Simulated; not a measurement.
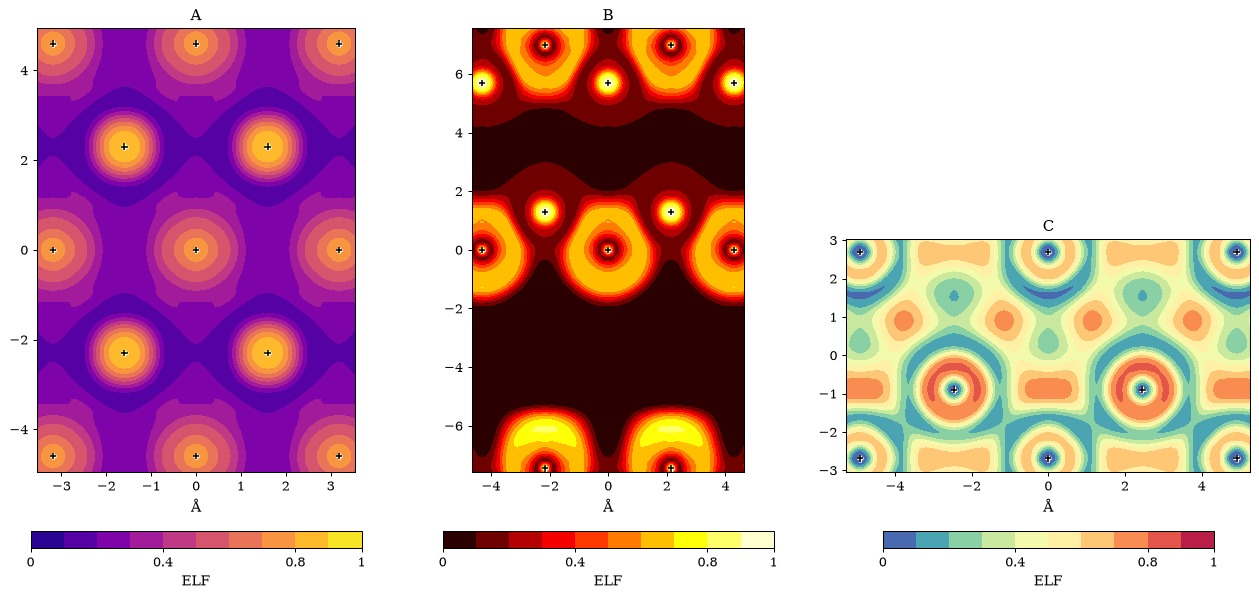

The electron localisation function of 3 systems, each on a plane through atoms (crosses mark nuclei in the plane).

Method: DFT PBE, scalar-relativistic, plane waves, PAW.

System 1: MnAu, the (110) plane of the cell of the magnetic structure. Space group P4/mmm; a cell that goes back to a database of computed crystals (as listed there, or changed since), not necessarily the ambient phase; spin-polarised.

```yaml
crystal:
  lattice:
    - [0.00000, -6.37745, 0.00000]
    - [0.00000, 0.00000, -6.61973]
    - [3.18872, 0.00000, 0.00000]
  atoms:
    - { symbol: Mn, position: [0.50000, 0.50000, 0.50000] }
    - { symbol: Mn, position: [0.00000, 0.00000, 0.50000] }
    - { symbol: Au, position: [0.75000, 0.75000, 0.00000] }
    - { symbol: Au, position: [0.25000, 0.25000, 0.00000] }
    - { symbol: Mn, position: [0.50000, 0.00000, 0.50000] }
    - { symbol: Mn, position: [0.00000, 0.50000, 0.50000] }
    - { symbol: Au, position: [0.75000, 0.25000, 0.00000] }
    - { symbol: Au, position: [0.25000, 0.75000, 0.00000] }
```

System 2: CuI (interface cell), the (100) plane of the calculation cell. Computed without spin polarisation.

```cif
data_structure
_symmetry_space_group_name_H-M 'P 1'
_symmetry_Int_Tables_number 1
_cell_length_a 4.2978
_cell_length_b 4.2978
_cell_length_c 14.4407
_cell_angle_alpha 90.000
_cell_angle_beta 90.000
_cell_angle_gamma 90.000
_cell_volume 266.74
loop_
_atom_site_label
_atom_site_type_symbol
_atom_site_fract_x
_atom_site_fract_y
_atom_site_fract_z
_atom_site_occupancy
I1 I 0.00000 0.00000 0.09016 1
Cu1 Cu 0.00000 0.50000 0.17946 1
I2 I 0.50000 0.50000 0.30115 1
Cu2 Cu 0.50000 0.00000 0.39002 1
Cu3 Cu 0.00000 0.00000 0.48498 1
I3 I 0.00000 0.50000 0.57385 1
Cu4 Cu 0.50000 0.50000 0.69554 1
I4 I 0.50000 0.00000 0.78484 1
```

System 3: ZrTi, the (010) plane of the calculation cell. Space group P-6m2; a cell that goes back to a database of computed crystals (as listed there, or changed since), not necessarily the ambient phase; computed without spin polarisation.

```yaml
crystal:
  lattice:
    - [0.00000, 0.00000, -4.91351]
    - [-4.65655, -2.68846, 0.00000]
    - [0.00000, 5.37692, 0.00000]
  atoms:
    - { symbol: Ti, position: [0.75000, 0.66667, 0.66667] }
    - { symbol: Ti, position: [0.75000, 0.00000, 0.33333] }
    - { symbol: Ti, position: [0.75000, 0.33333, 0.00000] }
    - { symbol: Zr, position: [0.25000, 0.33333, 0.33333] }
    - { symbol: Zr, position: [0.25000, 0.66667, 0.00000] }
    - { symbol: Zr, position: [0.25000, 0.00000, 0.66667] }
```

Question: Which map belongs to which system?

Answer: Panel A is system 1, MnAu: the plane holds Au and Mn. Mn–Au (2.80 Å): the ELF is about 0.30 at the midpoint: no localised pair shows between them. Panel B is system 2, CuI: the plane holds I and Cu. Cu–I (2.50 Å): the ELF is about 0.55 at the midpoint. Panel C is system 3, ZrTi: the plane holds Ti and Zr. Zr–Ti (3.04 Å): the ELF is about 0.20 at the midpoint: no shared electron pair shows on this line.

Wall time of the runs: PBE single point (4 atoms), 5.3 min on one thread; PBE cell relaxation (2 runs, 6 to 8 atoms), 4 to 7.5 min each on 1 to 2 threads. They ran on Arm Neoverse V1. Launch command of the longest: `dft run input.yaml --threads 2 --pin off --max-ram 5120MiB --backend cpu --events-out ev --progress --plain --runs-dir out`. Each time covers all that its run computed. The hosts were shared, so the times are rough. The program was a development build.
